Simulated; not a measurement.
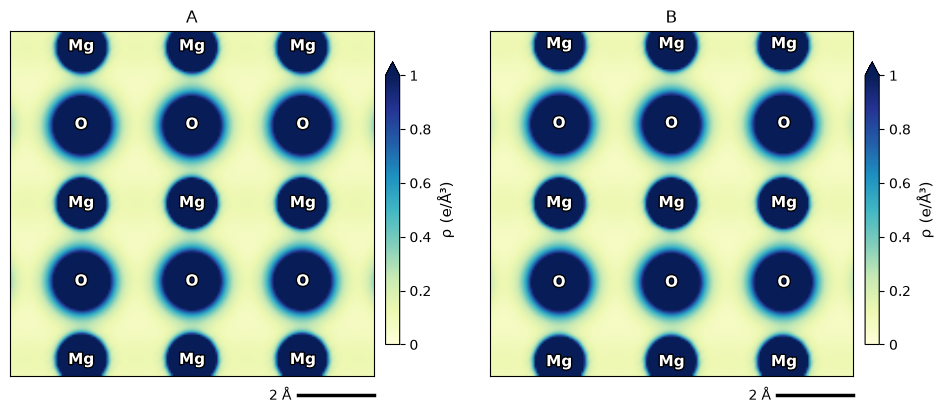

MgO. The valence charge density (pseudo) of two cells that differ in size, on the (11̄0) plane of each (indices in the axes of the calculation cell), at one length scale and on one colour scale; one has 8.7 and the other 9.0 Å³ an atom.

Theory: Kohn-Sham DFT of a periodic cell, r2SCAN, built-in PAW.

In a PAW calculation such maps are meaningful between the atoms, not at the nuclei.

The larger cell:

```
Mg O
1.0
     0.00000    2.08293    2.08293
     2.08293    0.00000    2.08293
     2.08293    2.08293    0.00000
Mg O
1 1
Direct
  0.00000 0.00000 0.00000
  0.50000 0.50000 0.50000
```

The smaller cell: a = 2.905 Å, b = 2.905 Å, c = 2.905 Å, α = 60.00°, β = 60.00°, γ = 60.00°.

Which panel shows the smaller cell, and what does the compression change?

Answer. Panel A is the smaller cell, by 4 % in volume. From the larger cell to the smaller, the shortest Mg–O contact goes from 2.08 to 2.05 Å, and the density at its midpoint from 0.35 to 0.37 e/Å³; the pressure goes from 4.9 to 13 GPa; the Kohn–Sham gap goes from 6.0 eV to 6.4 eV.

Of two timed runs behind this (r2SCAN single point; inputs of 2 atoms), the shorter took 2.6 s of wall time and the longer 3.2 s, on one thread of Intel Xeon at 2.3 GHz. The hosts were shared with other jobs. The program was a development build.
